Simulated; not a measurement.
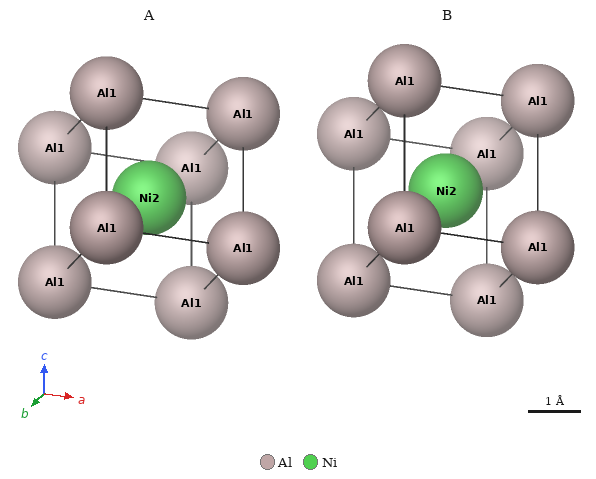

Two geometries of solid AlNi (set up in Cmmm), drawn at one scale. One is the start of a relaxation, the other its converged end. Style: spheres-only. Shown: the cell of the calculation, from a free direction.

Method: DFT LDA, scalar-relativistic, plane waves, PAW. Settings: plane-wave cutoff 420 eV; k-point mesh 16 × 16 × 14; occupations gaussian; smearing width 0.1 eV; no spin polarisation; cell and atoms relaxed; force threshold 0.005 eV/Å; at most 80 steps.

**Which one is relaxed?**

Structure A is the relaxed one. No atom moves by more than 0.005 Å relative to the cell. The drawn cell changes as follows: a = b 2.752 → 2.829 Å (+2.8 %), c 3.099 → 2.840 Å (−8.4 %), γ 90.4° → 90.0°; the volume changes by −3.2 %. Among the contacts that change: Al1–Al1 2.752 → 2.829 Å, Ni2–Ni2 2.752 → 2.829 Å, Al1–Ni2 2.493 → 2.453 Å. Within 0.06 Å the space group is P4/mmm at the start and Pm-3m at the end; at a tighter tolerance it can be lower. Over 6 accepted moves (8 points after the start) the energy falls by 28.6 meV per atom. All forces vanish by symmetry, so only the cell relaxes. Pressure: −5.09 GPa at the start and 0.00 GPa at the end. At 2 points the geometry stayed and the basis and grid were re-selected for the new cell (energy shift of 0.1 meV per atom at most each time).

Run time: a run of the LDA cell relaxation behind this (2 atoms in its input) took 83 s of wall time on one thread of AMD EPYC 7R13 (Zen 3), with a peak memory of 0.54 GiB. Command: `dft run input.yaml --threads 1 --pin off --max-ram 3072MiB --backend cpu --events-out ev --progress --plain --runs-dir out`. The host was shared with other jobs. The program was a development build.
